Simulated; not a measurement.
MnAl: several calculations on one system

### Relaxation

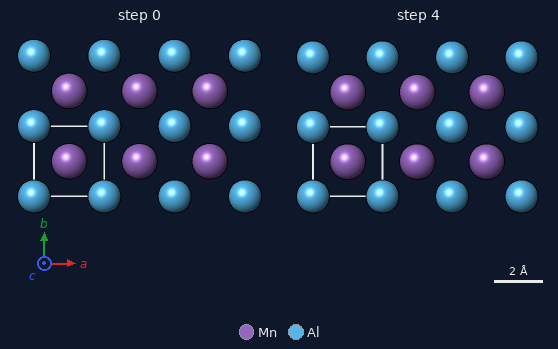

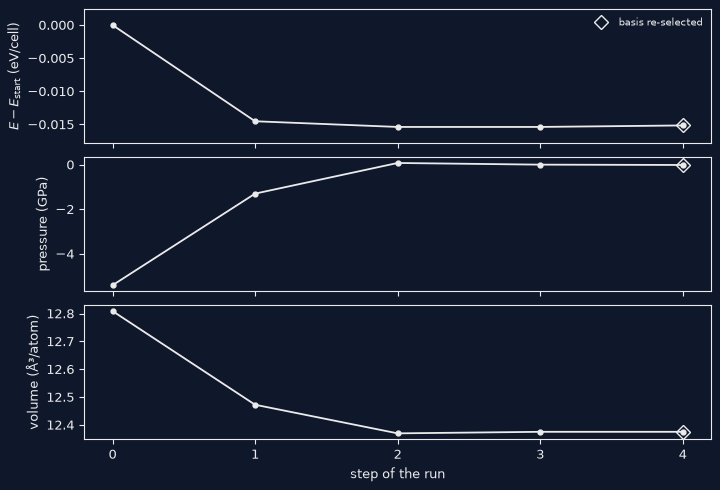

First and last geometry of a relaxation of a crystal of MnAl (set up in Pm-3m), with the history of the run. Style: spheres-only. Shown: the cell of the calculation, repeated 3 × 2 × 1 with one cell outlined, along the c axis.

All numbers below come from DFT PBEsol, scalar-relativistic, plane waves, PAW. Settings: plane-wave cutoff 420 eV; k-point mesh 14 × 14 × 14; occupations gaussian; smearing width 0.1 eV; collinear spin; cell and atoms relaxed; force threshold 0.005 eV/Å; at most 80 steps.

**Did the run converge, and what did it change?**

It converged. No atom moves by more than 0.005 Å relative to the cell. The drawn cell changes as follows: a = b = c 2.948 → 2.914 Å (−1.1 %); the volume changes by −3.4 %. Some distances before and after: Al–Mn 2.553 → 2.524 Å. The space group stays Pm-3m (No. 221). Over 3 accepted moves (4 points after the start) the energy falls by 15.2 meV per cell of the calculation. All forces vanish by symmetry, so only the cell relaxes. The pressure goes from −5.41 to −0.02 GPa. At 1 point the geometry stayed and the basis and grid were re-selected for the new cell (energy shift of 0.2 meV per cell of the calculation at most each time). The run took about 23 core-seconds on a shared host.

```csv
step,"E − E(0), meV/atom","pressure, GPa","volume, Å³/atom",note
0,0.00,-5.41,12.809,
1,-7.26,-1.30,12.472,
2,-7.69,0.07,12.369,
3,-7.69,0.00,12.375,
4,-7.58,-0.02,12.375,"same geometry, new basis"
```

### A change

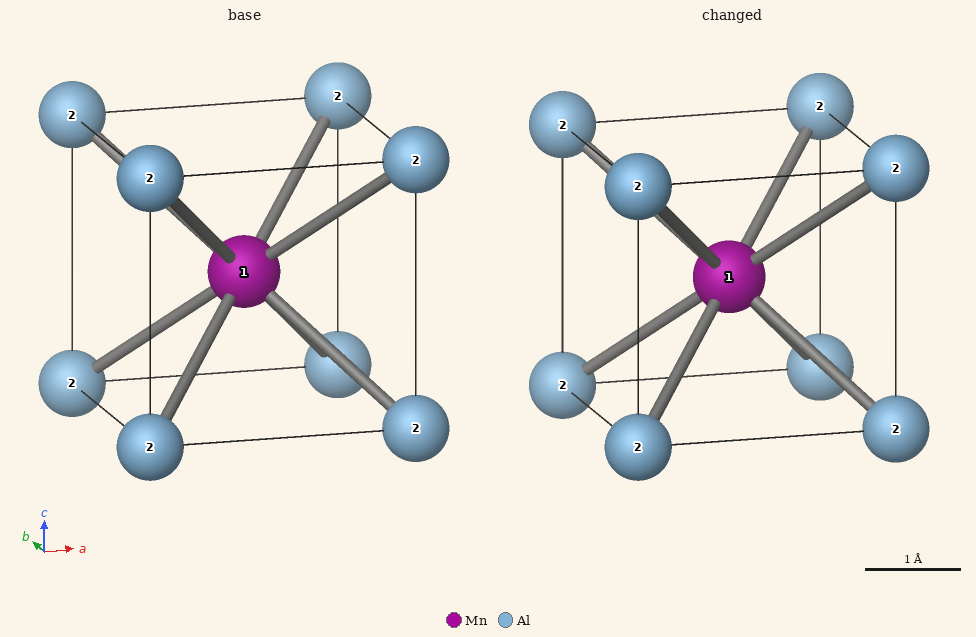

Left: solid MnAl (set up in Pm-3m). Right: the same structure after one change, at the same scale. A ball-and-stick model of the cell of the calculation, seen slightly off an axis.

Method: DFT PBEsol, scalar-relativistic, plane waves, PAW. Settings: plane-wave cutoff 420 eV; k-point mesh 14 × 14 × 14; occupations gaussian; smearing width 0.1 eV; collinear spin.

**What distinguishes the right structure from the left one?**

Equal strain along all axes, −3.0 %, is applied. Symmetry leaves the atoms no freedom, so this is a single point.

**What does the change do?**

The energy rises by 57.1 meV per atom. The pressure goes from 0.0 to 18.2 GPa. All forces vanish by symmetry. The absolute magnetisation per cell goes from 1.99 to 1.84 μB (net moment 1.87 and 1.76 μB). Some distances before and after: Al–Mn 2.524 → 2.448 Å. The space group stays Pm-3m (No. 221).

### Series

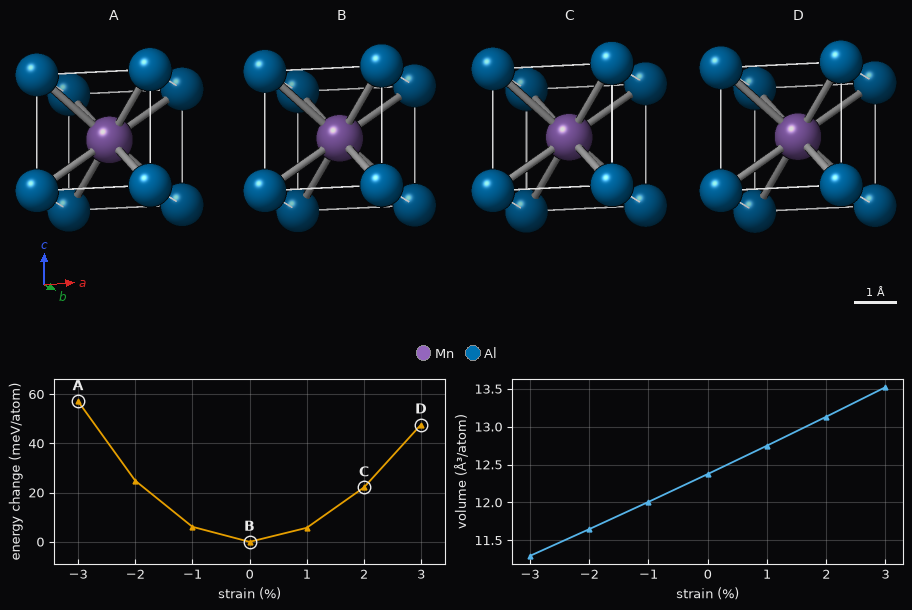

Members of a series of calculations on solid MnAl (set up in Pm-3m), marked on the first curve. The picture is a ball-and-stick view of the cell of the calculation, seen from a free direction.

Method: DFT PBEsol, scalar-relativistic, plane waves, PAW. Settings: plane-wave cutoff 420 eV; k-point mesh 14 × 14 × 14; occupations gaussian; smearing width 0.1 eV; collinear spin.

**Which kind of strain is it, and how does the structure respond?**

Equal strain along all axes, cell held, atoms relaxed. A (strain −3.0 %): energy change 57.1 meV/atom, volume 11.29 Å³ per atom. B (strain 0.0 %): energy change 0.0 meV/atom, volume 12.37 Å³ per atom. C (strain 2.0 %): energy change 22.1 meV/atom, volume 13.13 Å³ per atom. D (strain 3.0 %): energy change 47.7 meV/atom, volume 13.52 Å³ per atom. The rest compares A with D. The volume changes by +19.7 %, with a = b = c 2.827 → 3.002 Å (+6.2 %). Some distances before and after: Al–Mn 2.448 → 2.600 Å.
